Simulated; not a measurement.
System: InGaAs₂, space group P-4m2 (No. 115).

Starting cell:
```yaml
crystal:
  lattice:
    - [4.22500, 0.00000, 0.00000]
    - [0.00000, 4.22500, 0.00000]
    - [0.00000, 0.00000, 5.96215]
  atoms:
    - { symbol: In, position: [0.00000, 0.00000, 0.50000] }
    - { symbol: Ga, position: [0.50000, 0.50000, 0.00000] }
    - { symbol: As, position: [0.50000, 0.00000, 0.76848] }
    - { symbol: As, position: [0.00000, 0.50000, 0.23153] }
```

Method: one atom of a crystal moved along a line, all else fixed, by plane-wave density functional theory with PAW datasets, free energies less that of the undisturbed cell; scalar-relativistic. Level: r2SCAN, no spin polarisation.

| setting | value |
| --- | --- |
| wave cutoff | 500 eV |
| k mesh | 8×8×6 |
| occupations | Gaussian |
| smearing width | 0.03 eV |
| k shift | (0, 0, 0) (mesh steps) |
| start | as given |
| moved atom | 3 |
| direction | (0, 1, 0) (Cartesian unit vector) |

The points at displacement −0.08, −0.04, 0.02, 0.06 and 0.1 follow from computed ones by symmetry.

What does the calculation give for the energy change and force along the direction (sum over moved atoms) against displacement? The displacement runs from −0.1 Å to 0.1 Å.

The energy rises on both sides of the starting structure, which is therefore the lowest of these points. The energy change is 0.0367 eV/cell at displacement −0.10 Å and 0.0367 eV/cell at 0.10 Å; the lowest computed point is at displacement 0.00 Å (0.0000 eV/cell), and no other minimum shows. The force along the direction (sum over moved atoms) falls from 0.74 eV/Å at displacement −0.10 Å to −0.74 eV/Å at 0.10 Å, and changes sign near 0.00 Å. The harmonic force constant k (E = k x²/2 near the start) is 7.3 eV/Å².

| displacement (Å) | energy change (eV/cell) | force along the direction (sum over moved atoms) (eV/Å) |
| --- | --- | --- |
| −0.10 | 0.0367 | 0.74 |
| −0.08 | 0.0234 | 0.59 |
| −0.06 | 0.0132 | 0.44 |
| −0.04 | 0.0058 | 0.29 |
| −0.02 | 0.0015 | 0.15 |
| 0.00 | 0.0000 | 0.00 |
| 0.02 | 0.0015 | −0.15 |
| 0.03 | 0.0033 | −0.22 |
| 0.04 | 0.0058 | −0.29 |
| 0.05 | 0.0091 | −0.37 |
| 0.06 | 0.0132 | −0.44 |
| 0.07 | 0.0179 | −0.51 |
| 0.08 | 0.0234 | −0.59 |
| 0.09 | 0.0297 | −0.66 |
| 0.10 | 0.0367 | −0.74 |

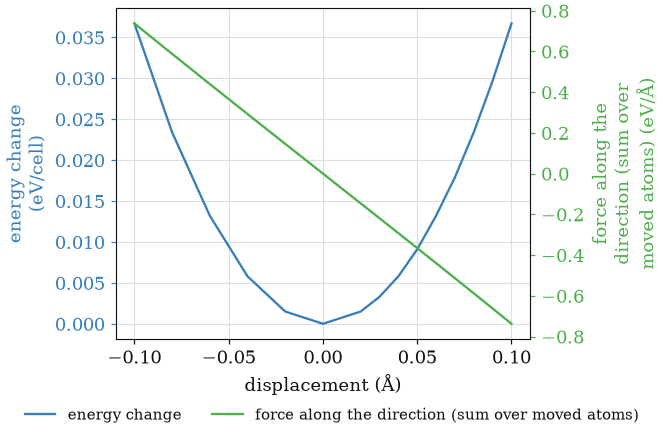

Note: reference crystal is not relaxed.

Cost: 10 of the runs behind this (r2SCAN single point; inputs of 4 atoms) took 53 to 93 s of wall time each (median 54 s), on 1 to 2 threads of Arm Neoverse V1 or Intel Xeon at 2.5 GHz (Skylake/Cascade Lake). Launch command of the longest: `dft run input.yaml --threads 1 --pin off --max-ram 2560MiB --backend cpu --events-out ev --progress --plain --runs-dir out`. The hosts were shared, so the times are rough. The program was a development build.
